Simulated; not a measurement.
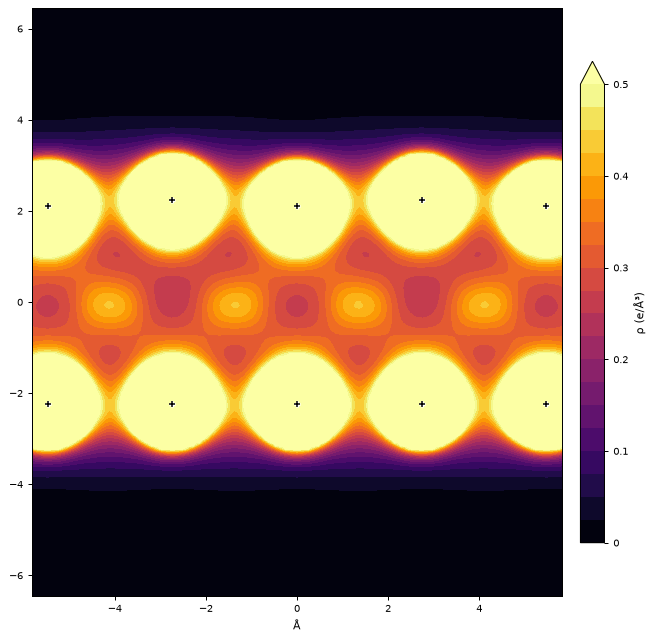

The valence charge density (pseudo) on a plane through atoms (crosses mark nuclei in the plane).

Computed with DFT PBE+D3(BJ), scalar-relativistic, plane waves, PAW.

Candidates:
A. W (slab), a = 5.47 Å, b = 5.47 Å, c = 23.71 Å, α = 90.00°, β = 90.00°, γ = 109.47°. Not relaxed (largest force component 1.3 eV/Å).
B. ZnO (slab), a = 6.51 Å, b = 5.26 Å, c = 24.58 Å, α = 90.00°, β = 90.00°, γ = 90.00°. Not relaxed (largest force 1.8 eV/Å).
C. NbN (slab), a = 6.20 Å, b = 6.20 Å, c = 22.33 Å, α = 90.00°, β = 90.00°, γ = 120.00°. Relaxed with some atoms or directions held in place (force components of up to 1.2 eV/Å remain).

> Which candidate gave the map?

Candidate A: W on the (100) plane of the calculation cell, a cut from vacuum to vacuum, which holds W. W–W (2.74 Å): ρ at the midpoint is about 0.43 e/Å³.

Timing: 3 timed runs behind this (inputs of 12 to 24 atoms) took 5.1 s to 3.4 min of wall time each, on 4 threads of AMD EPYC (Zen 3) or AMD EPYC 9R45 (Zen 5). The hosts were shared, so the times are rough. The program was a development build.
